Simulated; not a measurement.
# Calculations on SnS2

**1. Relaxation**

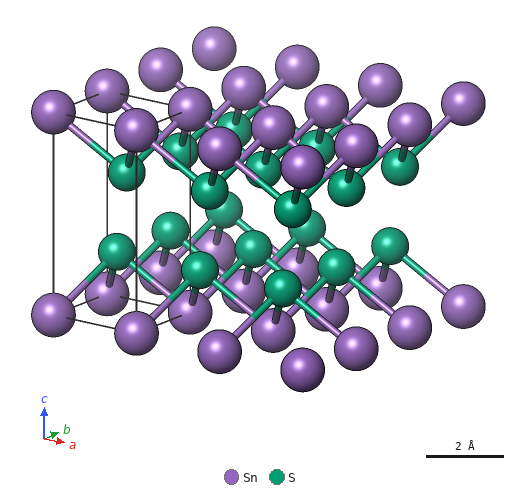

This is the input geometry for a relaxation of crystalline SnS$_{2}$ (set up in P-3m1). The picture is a ball-and-stick view of the cell of the calculation, repeated 3 × 3 × 1 with one cell outlined, seen slightly off an axis.

Case: volume × 0.88, shape and atoms relaxed.

The calculation used DFT PBE+D3(BJ), scalar-relativistic, plane waves, PAW.

Input file:
```yaml
crystal:
  lattice:
    - [3.5840137352, 0.0, 0.0]
    - [-1.7920068676, 3.1038469422, 0.0]
    - [0.0, 0.0, 5.3567199899]
  atoms:
    - { symbol: Sn, position: [0.0, 0.0, 0.0] }
    - { symbol: S, position: [0.3333333333, 0.6666666667, 0.2722844241] }
    - { symbol: S, position: [0.6666666667, 0.3333333333, 0.7277155759] }
basis:
  ecutwfc: 420
kpoints:
  mp_grid: { grid: [9, 9, 6] }
hamiltonian:
  xc: pbe
  dispersion: d3bj
scf:
  occupations: { method: gaussian, width: 0.02 }
output:
  forces: true
  stress: true
  eigenvalues: true
relax:
  adjacent_minimum: "off"
  f_tol: 0.01
  max_steps: 30
  cell: { stress_tol: 0.1, fix: [volume] }
```

Run as
```bash
dft run input.yaml --threads 1 --pin off --max-ram 2560MiB --backend cpu --events-out ev --progress --plain --runs-dir out
```

Where does the relaxation end?

Answer. The largest moves relative to the cell, 0.029 Å, are those of S2 and S3. S3 goes along −c. Sn stays in place. The drawn cell changes at constant volume: a = b 3.584 → 3.602 Å (+0.5 %), c 5.357 → 5.302 Å (−1.0 %). Among the contacts that change: Sn1–S2 2.532 → 2.549 Å. The space group stays P-3m1 (No. 164). The energy falls by 2.9 meV per atom in 2 accepted moves (3 points after the start). The largest force component goes from 0.3 to 0.0087 eV/Å. Pressure: 7.61 GPa at the start and 6.15 GPa at the end. The SCF was repeated once at an unchanged geometry on a basis and grid sized afresh for the cell, which shifted the energy by less than 0.05 meV per atom at most. The run took 13 s on 1 thread of Arm Neoverse V2, with other jobs on the host, peak memory 0.36 GiB.

History of the run:

| step | E − E(0), meV/atom | largest force component, eV/Å | pressure, GPa | note |
| --- | --- | --- | --- | --- |
| 0 | 0.00 | 0.3024 | 7.61 |  |
| 1 | -0.80 | 0.2759 | 5.30 |  |
| 2 | -2.90 | 0.0086 | 6.15 |  |
| 3 | -2.90 | 0.0087 | 6.15 | same geometry, new basis |

After the run, drawn alike:

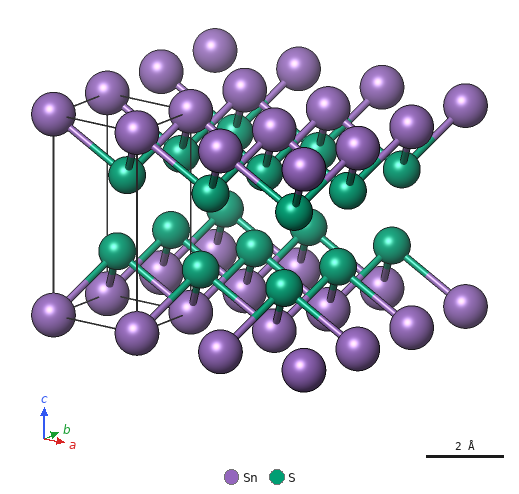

**2. Relaxation**

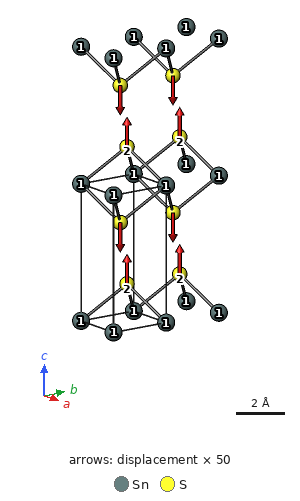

This is a relaxation of crystalline SnS$_{2}$ (set up in P-3m1). The starting structure is drawn; red arrows show the displacements (the part carried along by the change of the cell is left out), 50 times their true length.

Style: ball-and-stick. Shown: the cell of the calculation, repeated 1 × 2 × 2 with one cell outlined, slightly off an axis.

These are results of an electronic-structure code, DFT PBE+D3(BJ), scalar-relativistic, plane waves, PAW, not measurements. (plane-wave cutoff 420 eV; k-point mesh 9 × 9 × 6; occupations gaussian; smearing width 0.02 eV; no spin polarisation; cell and atoms relaxed; force threshold 0.005 eV/Å; at most 80 steps)

Question: Describe the change and its energy.

Answer: The energy falls by 3.4 meV per atom in 3 accepted moves (4 points after the start). The largest force component goes from 0.26 to 0.0022 eV/Å. The pressure goes from 1.81 to 0.02 GPa. The SCF was repeated once at an unchanged geometry on a basis and grid sized afresh for the cell, which shifted the energy by less than 0.05 meV per atom at most. The largest moves relative to the cell, 0.026 Å, are those of S atoms. Sn stays in place. Cell: a = b 3.639 → 3.669 Å (+0.8 %), c 5.868 → 5.810 Å (−1.0 %). Volume +0.6 %. Among the contacts that change: S–Sn 2.562 → 2.583 Å. The space group stays P-3m1 (No. 164).

**3. A change**

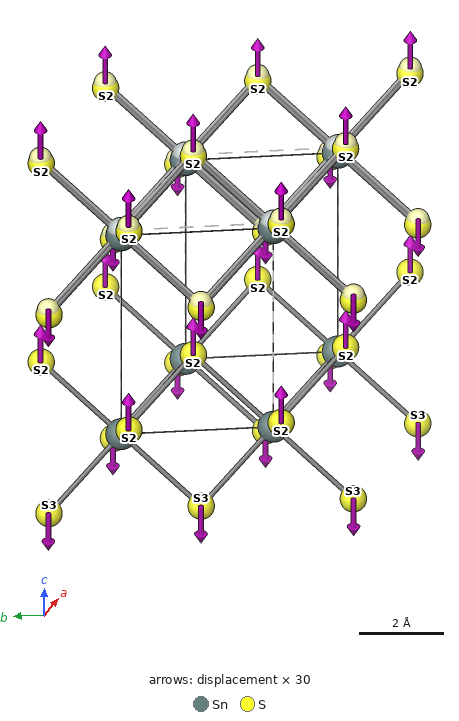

Crystalline SnS2 (set up in P-3m1), drawn pale, and a changed version of it, drawn solid. The purple arrows show how the atoms are displaced (without the part that the change of the cell carries along), magnified 30 times. A ball-and-stick model of the cell of the calculation, seen from a free direction.

All numbers below come from an electronic-structure code, DFT PBE+D3(BJ), scalar-relativistic, plane waves, PAW. Set-up: plane-wave cutoff 420 eV; k-point mesh 9 × 9 × 6; occupations gaussian; smearing width 0.02 eV; no spin polarisation.

**What was done to the structure, and with what result?**

The volume is changed by −3.0 %. The cell's shape and the atoms are relaxed at that volume. The energy rises by 1.9 meV per atom. The pressure goes from 0.0 to 0.9 GPa. Cell: a = b 3.669 → 3.658 Å (−0.3 %), c 5.810 → 5.668 Å (−2.4 %). Volume −3.0 %. The largest moves relative to the cell, 0.036 Å, are those of S atoms. Sn stays in place. Among the bonded contacts that change: S–Sn 2.583 → 2.578 Å. The space group stays P-3m1 (No. 164).
